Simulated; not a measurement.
System: InGa₃N₄, space group P3m1 (No. 156).

Structure:
```yaml
crystal:
  lattice:
    - [3.26399, 0.00000, 0.00000]
    - [-1.63199, 2.82670, 0.00000]
    - [0.00000, 0.00000, 10.71344]
  atoms:
    - { symbol: In, position: [0.00000, 0.00000, 0.99786] }
    - { symbol: Ga, position: [0.66667, 0.33333, 0.25936] }
    - { symbol: Ga, position: [0.66667, 0.33333, 0.73802] }
    - { symbol: Ga, position: [0.00000, 0.00000, 0.49855] }
    - { symbol: N, position: [0.66667, 0.33333, 0.07984] }
    - { symbol: N, position: [0.66667, 0.33333, 0.55610] }
    - { symbol: N, position: [0.00000, 0.00000, 0.31671] }
    - { symbol: N, position: [0.00000, 0.00000, 0.79536] }
```

Displacement pattern for amplitude 1 (x, y, z for each atom, in the order of the cell):
```csv
atom,x,y,z
In1,0.00,1.00,0.00
Ga2,0.00,0.00,0.00
Ga3,0.00,-0.81,0.00
Ga4,0.00,-0.71,0.00
N5,0.00,0.90,0.00
N6,0.00,-0.71,0.00
N7,0.00,-0.06,0.00
N8,0.00,-0.74,0.00
```

Method: a normal mode of the cell frozen into a crystal at growing amplitude, by plane-wave density functional theory with PAW datasets, free energies less that of the undisturbed cell, pressure positive in compression; scalar-relativistic. Level: PBEsol, no spin polarisation.

| setting | value |
| --- | --- |
| wave cutoff | 420 eV |
| k mesh | 12×12×4 |
| occupations | Gaussian |
| smearing width | 0.05 eV |
| k shift | (0, 0, 0) (mesh steps) |
| start | relaxed |

What does the calculation give for the energy change, force along the mode and pressure against mode amplitude? The mode amplitude takes the values −0.3000, −0.2250, −0.1500, −0.0750, 0.0000, 0.0750, 0.1500, 0.2250, 0.2625, 0.3000 Å.

The energy rises on both sides of the starting structure, which is therefore the lowest of these points. The energy change is 226.0 meV/cell at mode amplitude −0.3000 Å and 217.0 meV/cell at 0.3000 Å; the lowest computed point is at mode amplitude 0.0000 Å (0.0 meV/cell), and no other minimum shows. The force along the mode falls from 1.56 eV/Å at mode amplitude −0.3000 Å to −1.47 eV/Å at 0.3000 Å, and changes sign near 0.000 Å. The pressure goes from −0.664 GPa at mode amplitude −0.3000 Å to −0.667 GPa at 0.3000 Å, not monotonically, with a high of 0.003 GPa at 0.0000 Å. The harmonic force constant k (E = k x²/2 near the start) is 4.75 eV/Å².

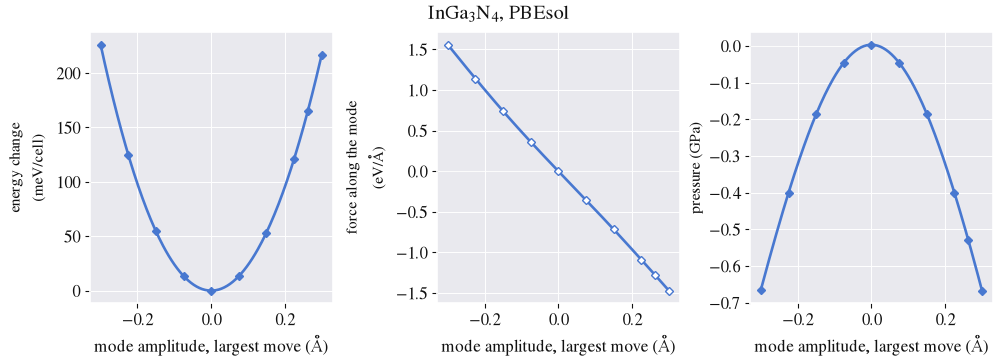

Cost: 10 of the runs behind this (PBEsol single point; inputs of 8 atoms) needed 21 to 87 s of wall time each (median 29 s), on 2 threads of Arm Neoverse V1 or Arm Neoverse V2. Launch command: `dft run input.yaml --threads 2 --pin off --max-ram 5120MiB --backend cpu --events-out ev --progress --plain --runs-dir out`. The hosts were shared, and the program was a development build.
